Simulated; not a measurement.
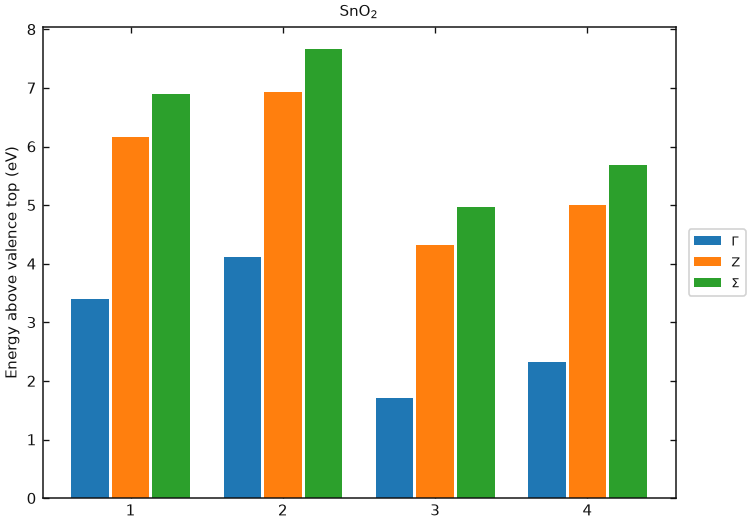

Lowest conduction level at each named k point, counted from the valence-band top at P, by several methods on one cell of SnO$_{2}$, space group I4_1/amd (No. 141), 6 atoms in the primitive cell, relaxed with r2SCAN; a = 3.999 Å, c = 10.203 Å (tetragonal axes). All runs are without spin-orbit coupling and carry no moments. In reduced coordinates of the cell that was run, Z is (0.5, 0.5, −0.5), Σ is (−0.288, 0.288, −0.288) and P is (−0.25, 0.75, −0.25). The cell is at 7 GPa in PBE.

Which column is which method? They are PBE0, HSE06, PBE and r2SCAN.

Answer. 1 is HSE06; 2 is PBE0; 3 is PBE; 4 is r2SCAN.

```
method  program  Γ (eV)  Z (eV)  Σ (eV)
   PBE  unnamed    1.71    4.32    4.96
r2SCAN  unnamed    2.33    5.01    5.68
 HSE06  unnamed    3.39    6.16    6.89
  PBE0  unnamed    4.11    6.93    7.66
```

Does HSE06 shift these levels rigidly from PBE?

Answer. The shifts are +1.68 eV at Γ, +1.84 eV at Z and +1.93 eV at Σ, and at points that aren't plotted +2.18 eV (X), +1.92 eV (N), +2.12 eV (P) and +2.03 eV (Y): over the named points that both runs hold, a spread of 0.50 eV on a mean of 1.96 eV, so one shift doesn't describe them.

Settings. PBE: built-in PAW set, 10×10×10 k mesh, 420 eV cutoff, Fermi-Dirac smearing of 0.02 eV. r2SCAN: built-in PAW set, 10×10×10 k mesh, 500 eV cutoff, fixed occupations. HSE06: built-in PAW set, 6×6×6 k mesh, 420 eV cutoff, fixed occupations. PBE0: built-in PAW set, 6×6×6 k mesh, 420 eV cutoff, fixed occupations.

The usual form of SnO2 is rutile. r2SCAN, HSE06 and PBE0: the PAW data sets were made with another functional. LDA, GGA and most meta-GGA functionals understate gaps. HSE06 and PBE0: the k mesh is thin for exact exchange. In reduced coordinates of the cell that was run, X is (−0.5, 0.5, 0), N is (0, 0.5, −0.5), P is (−0.25, 0.75, −0.25) and Y is (−0.5, 0.5, −0.077).

Wall-clock times with 6 atoms in the input: PBE band structure, 5 s; r2SCAN single point, 9.8 s; HSE06 single point, 2.7 min; PBE0 single point, 2.9 min. They ran on 4 threads of Arm Neoverse V2. Launch command: `dft run input.yaml --threads 4 --pin off --max-ram 6451MiB --backend cpu --events-out ev --progress --plain --runs-dir out`. Each time covers all that its run computed. The hosts were shared, and the program was a development build.
